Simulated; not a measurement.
# Run report: Al2O3, geometry relaxation (part 1 of 2)

The run: geometry relaxation of Al2O3 (20 atoms in the cell). Method and program: DFT, r2SCAN, plane-wave PAW, default files, scalar-relativistic, no spin polarisation.

The structure derives from a Materials Project entry. It belongs to a series of runs on one base structure; here: functional r2SCAN, ions relaxed at fixed cell. Figures and captions count atoms from 1; the log counts them from 0 in places.

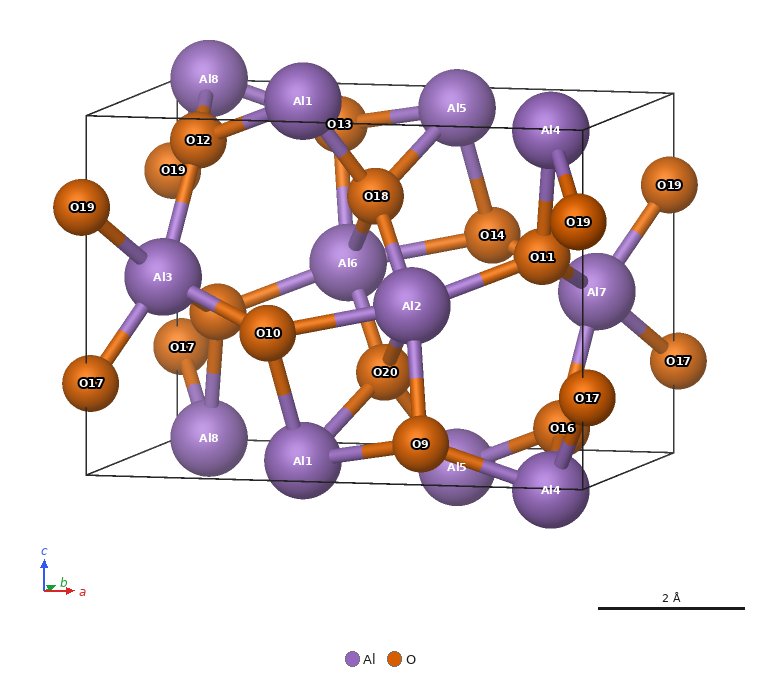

*The input geometry (ball-and-stick view of the cell of the calculation, seen slightly off an axis; atoms are numbered from 1 in the order of the input).*

Near neighbours in the crystal (not all of them lie inside the picture): Al has 6 O at 1.87 to 2.03 Å; O has 4 Al at 1.87 to 2.03 Å.

Input file
```yaml
crystal:
  lattice:
    - [7.089941, 0.0, 0.0]
    - [0.0, 4.846933, 0.0]
    - [0.0, 0.0, 4.985404]
  atoms:
    - { symbol: Al, position: [0.390395, 0.252152, 0.030514] }
    - { symbol: Al, position: [0.609605, 0.252152, 0.469486] }
    - { symbol: Al, position: [0.109605, 0.247848, 0.530514] }
    - { symbol: Al, position: [0.890395, 0.247848, 0.969486] }
    - { symbol: Al, position: [0.609605, 0.747848, 0.969486] }
    - { symbol: Al, position: [0.390395, 0.747848, 0.530514] }
    - { symbol: Al, position: [0.890395, 0.752152, 0.469486] }
    - { symbol: Al, position: [0.109605, 0.752152, 0.030514] }
    - { symbol: O, position: [0.654002, 0.107021, 0.101976] }
    - { symbol: O, position: [0.345998, 0.107021, 0.398024] }
    - { symbol: O, position: [0.845998, 0.392979, 0.601976] }
    - { symbol: O, position: [0.154002, 0.392979, 0.898024] }
    - { symbol: O, position: [0.345998, 0.892979, 0.898024] }
    - { symbol: O, position: [0.654002, 0.892979, 0.601976] }
    - { symbol: O, position: [0.154002, 0.607021, 0.398024] }
    - { symbol: O, position: [0.845998, 0.607021, 0.101976] }
    - { symbol: O, position: [0.0, 0.049404, 0.25] }
    - { symbol: O, position: [0.5, 0.450596, 0.75] }
    - { symbol: O, position: [0.0, 0.950596, 0.75] }
    - { symbol: O, position: [0.5, 0.549404, 0.25] }
kpoints:
  mp_grid: { grid: [4, 5, 5] }
scf:
  occupations: { method: fermi_dirac, width: 0.01 }
hamiltonian:
  xc: r2scan
  pseudopotentials: { kind: paw }
output:
  forces: true
  stress: true
  populations: true
  efg:
    quadrupole_moments_barn: { Al: 0.1466, O: -0.02558 }
    contact_densities: true
relax:
  f_tol: 0.02
  max_steps: 60
```

Run on 4 threads of Arm Neoverse V2, 24 GiB of memory available, shared host.

Launched with:
```bash
dft run input.yaml --threads 4 --pin off --max-ram 8192MiB --backend cpu --events-out ev --progress --plain --runs-dir out
```

Log
```
Warning: output.stress: scf.convergence.dr2_threshold = 1e-7 eV (the SCF's general default) is looser than the 2e-9 eV advised for a printed stress (1e-10 eV for each atom of the cell: 20). What an SCF threshold leaves in a stress goes as its square root, and in the free energy as the threshold itself, and one threshold admits the most on a small cell: of the crystals measured, under no hybrid functional and no lock of the moments, on runs that ended without the residual-converged pass, on stresses that held no estimate of that error, the worst erred by over 100 MPa in a component at 1e-7 eV an atom and by under 5 at 1e-10. Every solve of this run answers to scf.convergence.dr2_threshold, and the tensor of one is reported: a single SCF on the reported geometry and on this run's grids (its basis.xc_grid and basis.ecutrho_ratio typed), with scf.convergence.dr2_threshold at 2e-9 eV or tighter, prints it and tightens no other solve. Else set scf.convergence.dr2_threshold to 2e-9 eV or tighter. The threshold is an SCF's pass mark: one that does not reach it within its budget of iterations ends unconverged, or closes short of it on a stop that the run arms, and scf.convergence.dr2_threshold's page says what that costs each kind of run
Engine: dft, aarch64-unknown-linux-gnu
Pseudopotentials: kind: paw
Pseudopotential: Al, paw, valence charge 3, recommended cutoff 500 eV (meta_gga), Al.paw
Pseudopotential: O, paw, valence charge 6, recommended cutoff 500 eV (meta_gga), O.paw
Functional definition: r2SCAN
  parameter k0 = 0.174
  parameter k1 = 0.065
  parameter a1 = 4.9479
  exchange = r2scan_x(k0 = k0, k1 = k1, a1 = a1)
  correlation = r2scan_c
Crystal: 20 atoms, lattice volume = 171.321 Å³
Basis set: ecut = 500 eV, 4343 PW (Γ), exchange–correlation on 216×144×160 points (64 copies of the dense FFT grid, shifted against one another)
Bands: 68, of which v1, the nominal top of the filled ones, is band 48 counted from 1 (47 counted from 0)
Symmetry: 8 space group operations
Space group: Pbcn (ITA 60), of the structure as read, at distance tolerance 5.6e-5 Å
k-points: 27 of 100
Non-local potential: Al, projectors of the file, l = 0: 2, l = 1: 2, l = 2: 1
Non-local potential: O, projectors of the file, l = 0: 2, l = 1: 2, l = 2: 1
PAW form: soft (Blöchl's): semilocal exchange-correlation on the pseudo side does not see the compensation charge
PAW frozen core: Al, regenerated for the run's functional (the file was generated under x = pbe(κ = 0.804, μ = 0.2195149727645171), c = pbe(β = 0.06672455060314922))
PAW frozen core: O, regenerated for the run's functional (the file was generated under x = pbe(κ = 0.804, μ = 0.2195149727645171), c = pbe(β = 0.06672455060314922))
PAW one-centre angular grid: Al, 302 points (default); XC on 160 Gauss nodes
PAW one-centre angular grid: O, 302 points (default); XC on 160 Gauss nodes
Initial density: superposition of atomic densities (neutral atoms: chi_scale 0, normalization atom), corrected by the library's trained network
Initial wavefunctions: pseudopotential atomic-orbital guess
Functional: x = r2scan, c = r2scan; τ floored in thin density (d = 2e-4 eV/Å³)
SCF iter   1: F=—  HF=-11178.116837 eV  |F-HF|=—  |Δ(HF+E_count)|=         —  Δρ=8.62e-3  dr2=1.25e-1  dr2_τ=1.15e0  ethr=1.77e-3  ⟨swp⟩=6.6  Hψ=8522  notcnv=0  defer=160
preconditioner: auto → Resta (q_TF=auto, 2.477 Å⁻¹)  ε∞=3.3  [insulator: Δε(μ)=6.145 eV  Ē_g=18.243 eV  σ=0.010 eV  W_gap=1.00  n_scr=36 (ndim 8)  ℏωp=27.8 eV  f_vac=0.000  D(μ)=0.00/eV (n_scr^D=0)  ε∞_Penn≈3.3]
SCF iter   2: F=—  HF=-11179.128642 eV  |F-HF|=—  |Δ(HF+E_count)|=    1.01e0  Δρ=5.99e-3  dr2=4.74e-2  dr2_τ=2.29e-3  ethr=1.30e-4  ⟨swp⟩=3.1  Hψ=3751  notcnv=0  defer=380
SCF iter   3: F=—  HF=-11179.122540 eV  |F-HF|=—  |Δ(HF+E_count)|=   6.10e-3  Δρ=2.00e-3  dr2=4.90e-3  dr2_τ=4.56e-4  ethr=4.93e-5  ⟨swp⟩=2.9  Hψ=2830  notcnv=0  defer=380
SCF iter   4: F=—  HF=-11179.122010 eV  |F-HF|=—  |Δ(HF+E_count)|=   5.30e-4  Δρ=8.66e-4  dr2=1.08e-3  dr2_τ=1.52e-4  ethr=5.11e-6  ⟨swp⟩=2.0  Hψ=2920  notcnv=0  defer=380
SCF iter   5: F=—  HF=-11179.121781 eV  |F-HF|=—  |Δ(HF+E_count)|=   2.29e-4  Δρ=3.62e-4  dr2=2.25e-4  dr2_τ=4.50e-6  ethr=1.12e-6  ⟨swp⟩=2.7  Hψ=2636  notcnv=0  defer=380
SCF iter   6: F=-11179.121726 eV  HF=-11179.121728 eV  |F-HF|=2.12e-6  |Δ(HF+E_count)|=   5.29e-5  Δρ=5.69e-5  dr2=3.66e-6  dr2_τ=5.96e-7  ethr=1.04e-8  ⟨swp⟩=3.0  Hψ=6968  notcnv=0
SCF 1 converged in 6 iterations: F = -11179.121726 eV  dr2 = 3.66e-6
  greatest PAW one-centre occupation: 0.868 electrons in one spin orbital (limit 2), on the O atom at site 19 (counted from 0), in its partial waves of l = 0
relax step   1: F+E_penalty+E_count = -11179.12172630 eV  Δ(F+E_penalty+E_count) = +0.000e0 eV  max|allowed force component| = 8.723e-2 eV/Å  Δτ_max = 0.0000 Å  (6 SCF iters, dr2 threshold 1.00e-5 eV, accepted)
Initial density: handed on by an earlier stage of this run
Initial wavefunctions: those handed on with the density
iter 1 solved again at ethr=3.83e-8 eV; its pass at ethr=3.10e-3 eV (dr2=3.67e-5 eV) is discarded
SCF iter   1: F=—  HF=-11179.122797 eV  |F-HF|=—  |Δ(HF+E_count)|=         —  Δρ=1.89e-4  dr2=3.94e-5  dr2_τ=3.07e-4  ethr=3.83e-8  ⟨swp⟩=2.0  Hψ=5482  notcnv=0  defer=380
preconditioner: auto → Resta (q_TF=auto, 2.477 Å⁻¹)  ε∞=3.3  [insulator: Δε(μ)=6.199 eV  Ē_g=18.154 eV  σ=0.010 eV  W_gap=1.00  n_scr=36 (ndim 8)  ℏωp=27.8 eV  f_vac=0.000  D(μ)=0.00/eV (n_scr^D=0)  ε∞_Penn≈3.3]
SCF iter   2: F=—  HF=-11179.122792 eV  |F-HF|=—  |Δ(HF+E_count)|=   4.93e-6  Δρ=8.24e-5  dr2=9.54e-6  dr2_τ=7.77e-7  ethr=3.83e-8  ⟨swp⟩=2.4  Hψ=2562  notcnv=0  defer=380
SCF iter   3: F=—  HF=-11179.122792 eV  |F-HF|=—  |Δ(HF+E_count)|=   4.03e-7  Δρ=3.38e-5  dr2=1.45e-6  dr2_τ=2.23e-7  ethr=9.93e-9  ⟨swp⟩=3.0  Hψ=2678  notcnv=0  defer=380
SCF iter   4: F=-11179.122792 eV  HF=-11179.122792 eV  |F-HF|=6.56e-9  |Δ(HF+E_count)|=   1.12e-7  Δρ=6.86e-6  dr2=4.59e-8  dr2_τ=3.42e-9  ethr=4.95e-10  ⟨swp⟩=4.0  Hψ=5493  notcnv=0
SCF 2 converged in 4 iterations: F = -11179.122792 eV  dr2 = 4.59e-8
relax step   2: F+E_penalty+E_count = -11179.12279211 eV  Δ(F+E_penalty+E_count) = -1.066e-3 eV  max|allowed force component| = 5.890e-2 eV/Å  Δτ_max = 0.0018 Å  (4 SCF iters, dr2 threshold 4.76e-7 eV, accepted)
SCF iter   1: F=—  HF=-11179.124124 eV  |F-HF|=—  |Δ(HF+E_count)|=         —  Δρ=6.20e-4  dr2=7.87e-4  dr2_τ=3.86e-3  ethr=2.99e-6  ⟨swp⟩=3.4  Hψ=3997  notcnv=0  defer=377
preconditioner: auto → Resta (q_TF=auto, 2.477 Å⁻¹)  ε∞=3.3  [insulator: Δε(μ)=6.213 eV  Ē_g=18.163 eV  σ=0.010 eV  W_gap=1.00  n_scr=36 (ndim 8)  ℏωp=27.8 eV  f_vac=0.000  D(μ)=0.00/eV (n_scr^D=0)  ε∞_Penn≈3.3]
SCF iter   2: F=—  HF=-11179.124133 eV  |F-HF|=—  |Δ(HF+E_count)|=   8.51e-6  Δρ=3.37e-4  dr2=2.24e-4  dr2_τ=6.94e-6  ethr=8.20e-7  ⟨swp⟩=2.9  Hψ=3417  notcnv=0  defer=377
SCF iter   3: F=—  HF=-11179.124069 eV  |F-HF|=—  |Δ(HF+E_count)|=   6.40e-5  Δρ=7.49e-5  dr2=4.51e-6  dr2_τ=9.64e-7  ethr=2.34e-7  ⟨swp⟩=2.0  Hψ=2433  notcnv=0  defer=377
SCF iter   4: F=—  HF=-11179.124145 eV  |F-HF|=—  |Δ(HF+E_count)|=   7.61e-5  Δρ=2.99e-5  dr2=8.10e-7  dr2_τ=6.45e-8  ethr=4.70e-9  ⟨swp⟩=2.7  Hψ=2656  notcnv=0  defer=377
SCF iter   5: F=—  HF=-11179.124145 eV  |F-HF|=—  |Δ(HF+E_count)|=   3.10e-7  Δρ=1.43e-5  dr2=2.18e-7  dr2_τ=3.64e-8  ethr=8.44e-10  ⟨swp⟩=2.0  Hψ=2714  notcnv=0  defer=377
SCF iter   6: F=-11179.124145 eV  HF=-11179.124145 eV  |F-HF|=4.26e-10  |Δ(HF+E_count)|=   5.16e-8  Δρ=2.31e-6  dr2=3.70e-9  dr2_τ=4.00e-10  ethr=1.04e-10  ⟨swp⟩=4.0  Hψ=5421  notcnv=0
SCF 3 converged in 6 iterations: F = -11179.124145 eV  dr2 = 3.70e-9
relax step   3: F+E_penalty+E_count = -11179.12414533 eV  Δ(F+E_penalty+E_count) = -1.353e-3 eV  max|allowed force component| = 2.224e-2 eV/Å  Δτ_max = 0.0047 Å  (6 SCF iters, accepted)
SCF iter   1: F=—  HF=-11179.124274 eV  |F-HF|=—  |Δ(HF+E_count)|=         —  Δρ=2.55e-4  dr2=1.24e-4  dr2_τ=1.37e-3  ethr=1.18e-6  ⟨swp⟩=2.2  Hψ=3793  notcnv=0  defer=377
preconditioner: auto → Resta (q_TF=auto, 2.477 Å⁻¹)  ε∞=3.3  [insulator: Δε(μ)=6.212 eV  Ē_g=18.161 eV  σ=0.010 eV  W_gap=1.00  n_scr=36 (ndim 8)  ℏωp=27.8 eV  f_vac=0.000  D(μ)=0.00/eV (n_scr^D=0)  ε∞_Penn≈3.3]
SCF iter   2: F=—  HF=-11179.124253 eV  |F-HF|=—  |Δ(HF+E_count)|=   2.06e-5  Δρ=1.48e-4  dr2=4.16e-5  dr2_τ=1.07e-6  ethr=1.29e-7  ⟨swp⟩=2.4  Hψ=3443  notcnv=0  defer=377
SCF iter   3: F=—  HF=-11179.124316 eV  |F-HF|=—  |Δ(HF+E_count)|=   6.25e-5  Δρ=4.60e-5  dr2=2.06e-6  dr2_τ=4.46e-7  ethr=4.33e-8  ⟨swp⟩=2.0  Hψ=2473  notcnv=0  defer=377
SCF iter   4: F=—  HF=-11179.124316 eV  |F-HF|=—  |Δ(HF+E_count)|=   2.31e-8  Δρ=2.08e-5  dr2=3.51e-7  dr2_τ=3.60e-8  ethr=2.14e-9  ⟨swp⟩=2.0  Hψ=2363  notcnv=0  defer=377
SCF iter   5: F=-11179.124316 eV  HF=-11179.124316 eV  |F-HF|=4.40e-8  |Δ(HF+E_count)|=   1.40e-7  Δρ=7.98e-6  dr2=7.93e-8  dr2_τ=1.68e-8  ethr=1.04e-10  ⟨swp⟩=4.0  Hψ=5508  notcnv=0
SCF 4 converged in 5 iterations: F = -11179.124316 eV  dr2 = 7.93e-8
  greatest PAW one-centre occupation: 0.868 electrons in one spin orbital (limit 2), on the O atom at site 18 (counted from 0), in its partial waves of l = 0
relax step   4: F+E_penalty+E_count = -11179.12431565 eV  Δ(F+E_penalty+E_count) = -1.703e-4 eV  max|allowed force component| = 5.150e-3 eV/Å  Δτ_max = 0.0019 Å  (5 SCF iters, accepted)
NSCF: frozen V_eff on 27 k-points
the band table was solved once a step of the walk had ended and its energy, with any forces and stress, was formed, with the checks that follow a solve (10257 applications of the Hamiltonian). They found nothing against the state; the energy, forces and stress were not computed again (output.eigenvalues in the input reference)
iter 1 solved again at ethr=8.26e-11 eV; its pass at ethr=3.10e-3 eV (dr2=7.93e-8 eV) is discarded
SCF iter   1: F=—  HF=-11179.124316 eV  |F-HF|=—  |Δ(HF+E_count)|=         —  Δρ=7.98e-6  dr2=7.92e-8  dr2_τ=1.68e-8  ethr=8.26e-11  ⟨swp⟩=1.0  Hψ=5184  notcnv=0
preconditioner: auto → Resta (q_TF=auto, 2.477 Å⁻¹)  ε∞=3.3  [insulator: Δε(μ)=6.212 eV  Ē_g=18.158 eV  σ=0.010 eV  W_gap=1.00  n_scr=36 (ndim 8)  ℏωp=27.8 eV  f_vac=0.000  D(μ)=0.00/eV (n_scr^D=0)  ε∞_Penn≈3.3]
SCF iter   2: F=-11179.124316 eV  HF=-11179.124316 eV  |F-HF|=8.92e-9  |Δ(HF+E_count)|=   9.07e-9  Δρ=3.29e-6  dr2=1.36e-8  dr2_τ=9.19e-10  ethr=8.25e-11  ⟨swp⟩=4.0  Hψ=4811  notcnv=0
SCF 5 converged in 2 iterations: F = -11179.124316 eV  dr2 = 1.36e-8
```

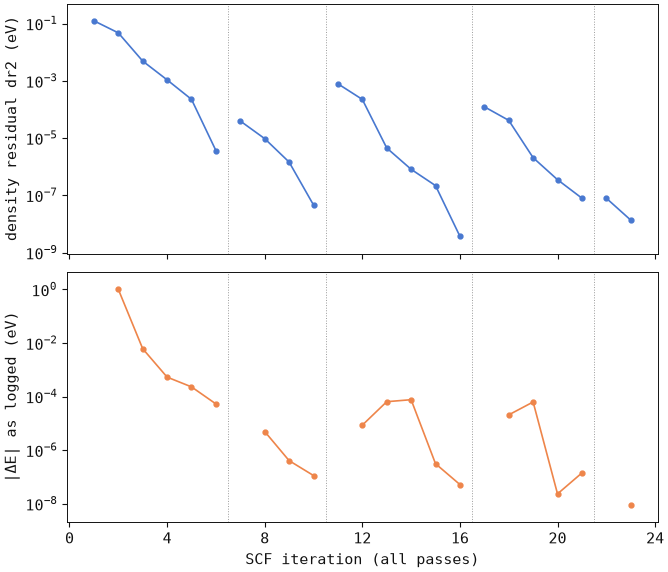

*Convergence of the self-consistent field: density residual dr2 and size of the energy change against the SCF iteration. Dotted lines part the SCF passes that the log prints in full.*

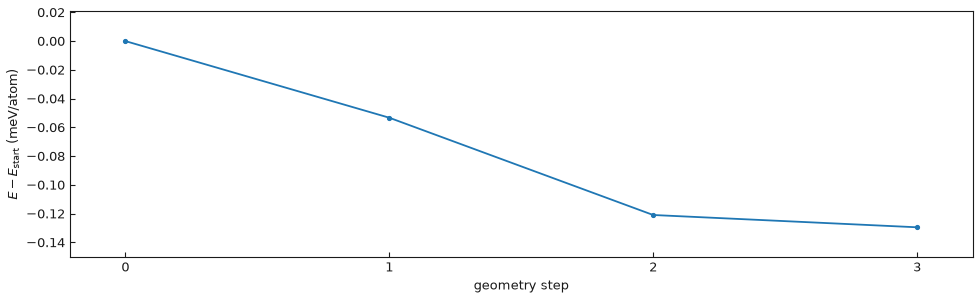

*Progress of the relaxation, step by step (the first geometry is step 0 here and step 1 in the log).*

Over 3 geometry steps the energy falls by 0.1 meV per atom. The largest force component goes from 0.087 to 0.0052 eV/Å. The largest moves, 0.007 Å, are those of 8 atoms (Al1, Al2, Al3, Al4 and others). Largest moves by element: Al 0.007 Å, O 0.003 Å. The cell stays as it was. Distances before and after: Al1–O9 2.028 → 2.022 Å, Al1–O10 1.988 → 1.993 Å, Al1–O12 1.926 → 1.931 Å. The space group stays Pbcn (No. 60). (Atoms are counted from 1 in the order of the input.)

```
NSCF: frozen V_eff on 27 k-points
the band table was solved once a step of the walk had ended and its energy, with any forces and stress, was formed, with the checks that follow a solve (7281 applications of the Hamiltonian). They found nothing against the state; the energy, forces and stress were not computed again (output.eigenvalues in the input reference)
SCF converged after 2 iterations
Free energy (F): -11179.124316 eV
Harris-Foulkes:  -11179.124316 eV  (|F-HF|=8.92e-9)
Internal energy: -11179.124316 eV  (E = F + TS)
E sigma→0 (E₀):  -11179.124316 eV
Fermi energy:    10.630387 eV
--- Per-component energies (eV) ---
  E_band       = 87.976667
  E_kinetic    = 2372.541036
  E_local      = -3918.518707  (includes V_loc(G=0)·N_el)
  E_nonlocal   = 633.764396
  E_hartree    = 1468.613702
  E_xc         = -1199.343125
  E_vxc        = -1553.388812  (∫ρ·V_xc dr)
  E_paw        = -5709.989116  (= ΣΔE_a)
  E_vpaw       = -477.869486  (= ΣTr[D̂ρ^β])
  E_aug_tail   = 0.012515  (compensation charges beyond the density's cutoff)
  E_vtau       = 94.208359  (kinetic-family band-sum trace: ∫τ·v_τ [+ j·A + Jᵃ·Aᵃ] dr)
  E_ewald      = -4825.340862
  E_core_change = -0.864155  (= ΣΔE_core)
  E_smearing   = -0.000000  (= −TS)
  E_closure    = -0.000000  (closes the sum)
  Σ components = -11179.124316   (vs F -11179.124316, Δ=0.00e0)
--- Forces (eV/Å), atoms counted from 1 ---
  atom   1  Al    -0.00021583     0.00370899     0.00066768
  atom   2  Al     0.00021583     0.00370899    -0.00066768
  atom   3  Al     0.00021583    -0.00370899     0.00066768
  atom   4  Al    -0.00021583    -0.00370899    -0.00066768
  atom   5  Al     0.00021583    -0.00370899    -0.00066768
  atom   6  Al    -0.00021583    -0.00370899     0.00066768
  atom   7  Al    -0.00021583     0.00370899    -0.00066768
  atom   8  Al     0.00021583     0.00370899     0.00066768
  atom   9  O     -0.00156227    -0.00517268     0.00241910
  atom  10  O      0.00156227    -0.00517268    -0.00241910
  atom  11  O      0.00156227     0.00517268     0.00241910
  atom  12  O     -0.00156227     0.00517268    -0.00241910
  atom  13  O      0.00156227     0.00517268    -0.00241910
  atom  14  O     -0.00156227     0.00517268     0.00241910
  atom  15  O     -0.00156227    -0.00517268    -0.00241910
  atom  16  O      0.00156227    -0.00517268     0.00241910
  atom  17  O      0.00000000     0.00330963     0.00000000
  atom  18  O      0.00000000    -0.00330963    -0.00000000
  atom  19  O      0.00000000    -0.00330963     0.00000000
  atom  20  O      0.00000000     0.00330963     0.00000000
  max |Σ_I F_I| component: 1.73e-18 eV/Å
--- Stress (GPa, compression-positive) ---
       -7.252826       0.000000       0.000000
        0.000000      -7.400510      -0.000000
        0.000000      -0.000000      -6.891668
  P = ⅓ Tr σ = -7.1817 GPa (-71.817 kbar)
```

The run behind this (20 atoms in its input) took 39 s (wall time) on 4 threads of Arm Neoverse V2. The machine was shared, and the program was a development build.
